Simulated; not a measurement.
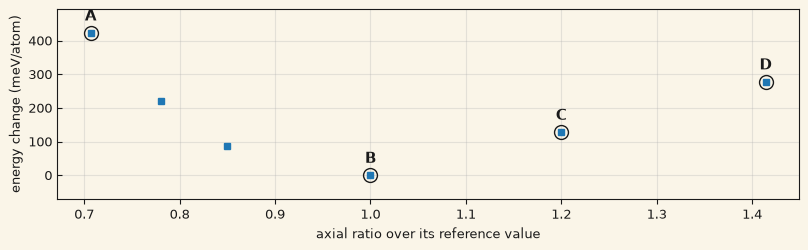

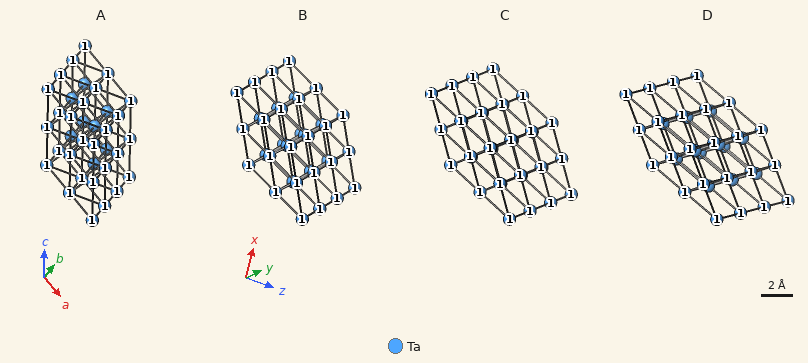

Energy scan for a crystal of Ta (Im-3m), in which the ratio of the cell's length along z to its lengths across, counted as 1 for the reference, is changed at fixed volume (a tetragonal or Bain path), with the atoms kept at their fractional coordinates. x, y and z are the Cartesian axes of the input. The lettered frames are marked on the plot. The picture is a ball-and-stick view of the cell of the calculation, repeated 2 × 3 × 2 with one cell outlined, seen slightly off an axis.

All numbers below come from an electronic-structure code, DFT PBEsol, scalar-relativistic, plane waves, PAW. (plane-wave cutoff 420 eV; k-point mesh 28 × 28 × 28; occupations gaussian; smearing width 0.15 eV; no spin polarisation). Energies (free energies at the smearing named) are counted from the relaxed crystal.

Question: Read off the main features of the energy profile.

Answer: Of the computed points the lowest is at the relative ratio 1.00, 0 meV/atom. The distortion takes the space group from Im-3m to I4/mmm, except for Fm-3m at 1.414. At the relative ratio 1.414 the cell of the drawing goes a 2.841 → 2.923 Å, b 2.841 → 2.923 Å, c 2.841 → 2.923 Å, α 109.5° → 120.0°, β 109.5° → 120.0°, γ 109.5° → 90.0°.

The computed points:

| axial ratio over its reference value | energy change (meV/atom) |
| --- | --- |
| 0.707 | 423 |
| 0.780 | 219 |
| 0.850 | 86 |
| 1.000 | 0 |
| 1.200 | 128 |
| 1.414 | 278 |

Cost: 6 of the runs behind this (PBEsol single point) took 13 to 48 s of wall time each (median 24 s), on one thread of Intel Xeon Platinum 8259CL (Skylake/Cascade Lake). Launch command: `dft run input.yaml --threads 1 --pin off --max-ram 2560MiB --backend cpu --events-out ev --progress --plain --runs-dir out`. The hosts were shared, so the times are rough. The program was a development build.
